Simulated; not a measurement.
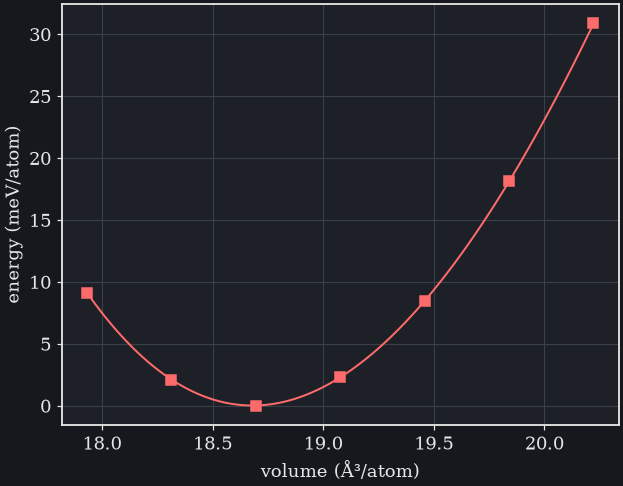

The picture above shows the energy against volume for PbO, space group Pbcm (No. 57).

Cell as given: a = 5.876 Å, b = 5.476 Å, c = 4.743 Å, α = 90.00°, β = 90.00°, γ = 90.00°; 8 atoms.

Computed with an electronic-structure code: plane-wave DFT, no spin polarisation; energies at scaled volumes of the given cell, shape and fractions fixed, counted from the fit's minimum, third-order Birch-Murnaghan fit. Level: PBEsol.

- k mesh: 5×5×6
- occupations: Fermi–Dirac
- smearing width: 0.05 eV
- potentials: built-in PAW
- wave cutoff: 420 eV
- density cutoff: 1680 eV

This calculation gives: equilibrium volume 18.68 Å³/atom and bulk modulus 90.2 GPa.

Now the level changes from PBEsol to PBE. How do these quantities change?

The equilibrium volume rises from 18.68 to 19.61 Å³/atom (+5.0 %) and the bulk modulus falls from 90.2 to 79.0 GPa (−12 %).

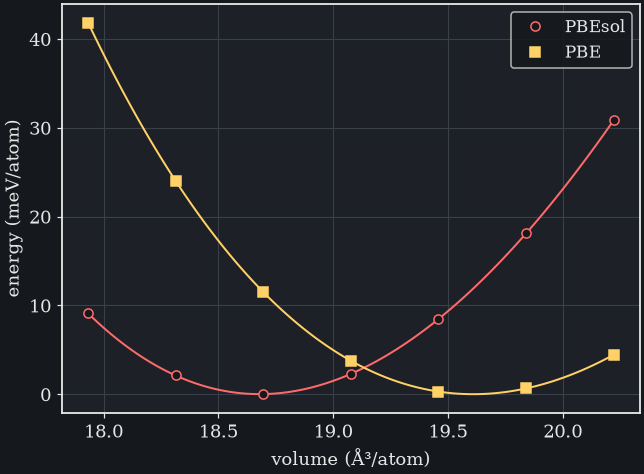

The two results together.

For both, limits of the calculation: spin-orbit coupling left out, heavy elements; the atomic fractions, and in a volume scan the shape, are frozen while scaling, which makes layered, chain and framework solids too stiff.

V0 and the bulk modulus come from third-order Birch–Murnaghan fits.

Wall times with 8 atoms in the input: PBEsol single point (7 runs), 2 to 3.4 s each; PBE single point (7 runs), 3.8 to 6.4 s each; PBEsol equation of state, 18 s; PBE equation of state, 35 s. They ran on 4 threads of Arm Neoverse V1 or Intel Xeon 6975P-C (Granite Rapids). The times give a sense of scale, and aren't a controlled comparison. The hosts were shared, so the times are rough. The program was a development build.
